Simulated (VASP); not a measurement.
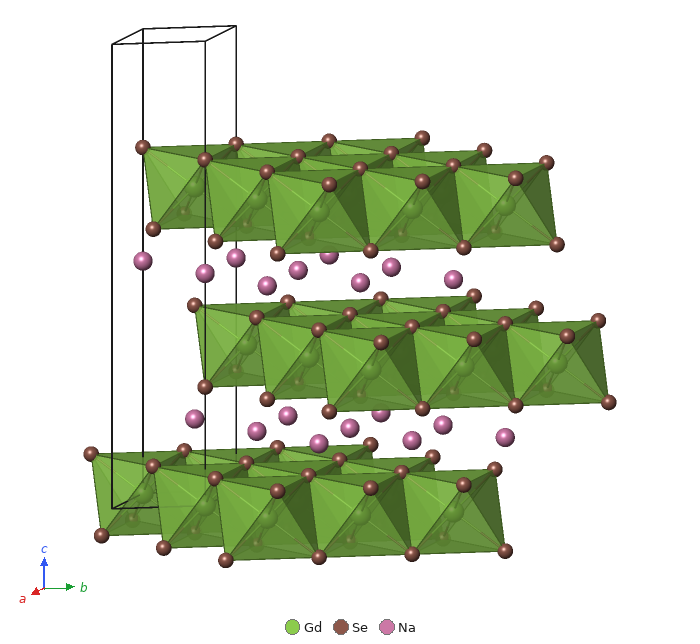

Polyhedra are drawn about Gd (bonds: Gd–Se below 3.3 Å); other atoms are plain spheres.

NaGdSe₂ (space group R-3m, No. 166): a cell listed in the Materials Project, as set up for an electronic-structure calculation.

> What figure surrounds each Gd atom, and what does it share with the other drawn polyhedra?

Gd: GdSe6 octahedron, sharing edges with six neighbours.

> What is the connectivity of the polyhedra: isolated, groups, chains, layers or framework?

They form layers of edge-sharing octahedra parallel to (001). Their corner atoms also have Na as close neighbours (those links are not drawn).

> How far apart are the centres of linked polyhedra?

Centre to centre across a shared edge: 4.17 Å.

The PBE single point behind this (4 atoms in its input) took 49 min (wall time) on one MPI rank of Intel Xeon Platinum 8488C (Sapphire Rapids). Command: `mpirun -np 1 vasp_std > vasp.out`. The host was shared, so the time is rough.
